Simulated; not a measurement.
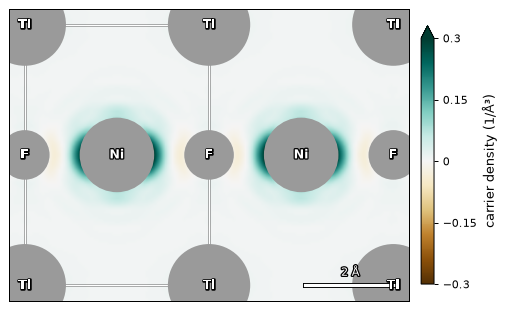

The picture shows: TlNiF3. Where the extra electron sits when 0.2 electron is added to the 5-atom cell of the calculation (uniform compensating background, atoms fixed); the change of density for each carrier, counted positive where the carrier is: a map on the (011̄) plane of the conventional cell, with grey discs over the atomic cores. Cores are masked to 0.9 Å (Tl), 0.8 Å (Ni) and 0.6 Å (F).

Space group Pm-3m; the calculation finds a residual pressure of about 6 GPa at this fixed cell; spin-polarised. Effective Hubbard U: 6.2 eV on Ni d. The cell comes from a database of computed structures, not from a measurement.

Theory: DFT PBE+U, scalar-relativistic, plane waves, PAW.

In a PAW calculation such maps are meaningful between the atoms, not at the nuclei.

Question: Where does the doped charge go?

Answer: Summed over atomic cells sized by the Bader volumes, the added electron divides as Ni about 60 %, F about 30 % and Tl about 15 %; the most favoured element is Ni, which fills 15 % of the volume.
- Over the whole cell, outside the cores, it is densest 0.9 Å from a nickel nucleus and 1.1 Å from a fluorine one.
- Screening moves a further 0.1 e the other way for each carrier.
- These are shares of the net change, screening included; the states that take the carrier can be more concentrated.
- The cell's moment goes from 2.00 to 1.80 μB.

Timing: of two timed runs behind this (inputs of 5 atoms), the shorter took 40 s of wall time and the longer 2 min, on 2 threads of Arm Neoverse N1. Launch command: `dft run input.yaml --threads 2 --pin off --max-ram 4096MiB --backend cpu --events-out ev --progress --plain --runs-dir out`. The hosts were shared with other jobs. The program was a development build.
